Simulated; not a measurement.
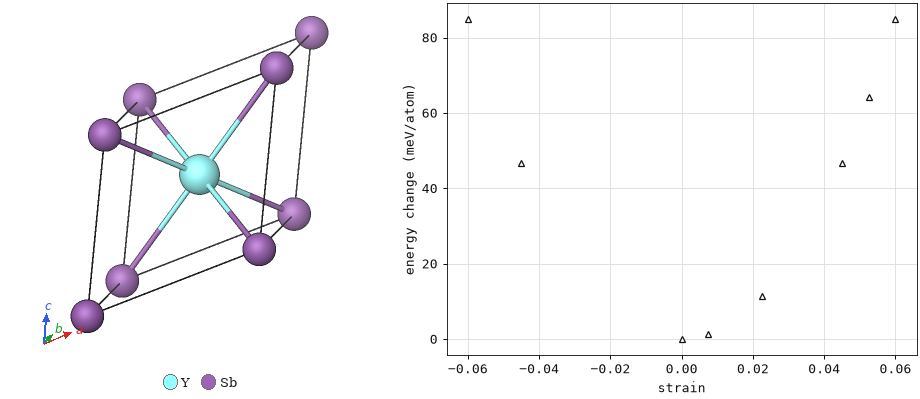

The picture above shows the energy change against strain for YSb, space group Fm-3m (No. 225). The cell is drawn beside the plot.

The given structure:
```
CELL_PARAMETERS angstrom
0.00000 3.09500 3.09500
3.09500 0.00000 3.09500
3.09500 3.09500 0.00000
ATOMIC_POSITIONS crystal
Y 0.50000 0.50000 0.50000
Sb 0.00000 0.00000 0.00000
```

Calculation: homogeneous strain of a crystal along one Voigt pattern with engineering shear, fractional coordinates fixed, by plane-wave density functional theory with PAW datasets, free energies less that of the undisturbed cell; scalar-relativistic. Level: PBEsol, no spin polarisation.

wave cutoff 420 eV; k mesh 14×14×14; occupations Gaussian; smearing width 0.15 eV; k shift (0, 0, 0) (mesh steps); start as given; strain pattern (1, -1, 0, 0, 0, 0) (xx yy zz yz xz xy with engineering shear).

The points at strain −0.045, −0.015, 0.03 and 0.06 follow from computed ones by symmetry.

The points at strain −0.0300, −0.0150, 0.0150, 0.0300 and 0.0375 are left out of the plot. What values does the calculation give there?

```json
{"strain": "-0.0300", "energy change (meV/atom)": "20.40"}
{"strain": "-0.0150", "energy change (meV/atom)": "5.05"}
{"strain": "0.0150", "energy change (meV/atom)": "5.05"}
{"strain": "0.0300", "energy change (meV/atom)": "20.40"}
{"strain": "0.0375", "energy change (meV/atom)": "32.11"}
```

Keep in mind: reference crystal is not relaxed.

Time and hardware: 9 of the runs behind this (PBEsol single point; inputs of 2 atoms) took 5.6 to 27 s of wall time each (median 20 s), on one thread of Arm Neoverse V1. Launch command: `dft run input.yaml --threads 1 --pin off --max-ram 2560MiB --backend cpu --events-out ev --progress --plain --runs-dir out`. The hosts were shared, and the program was a development build.
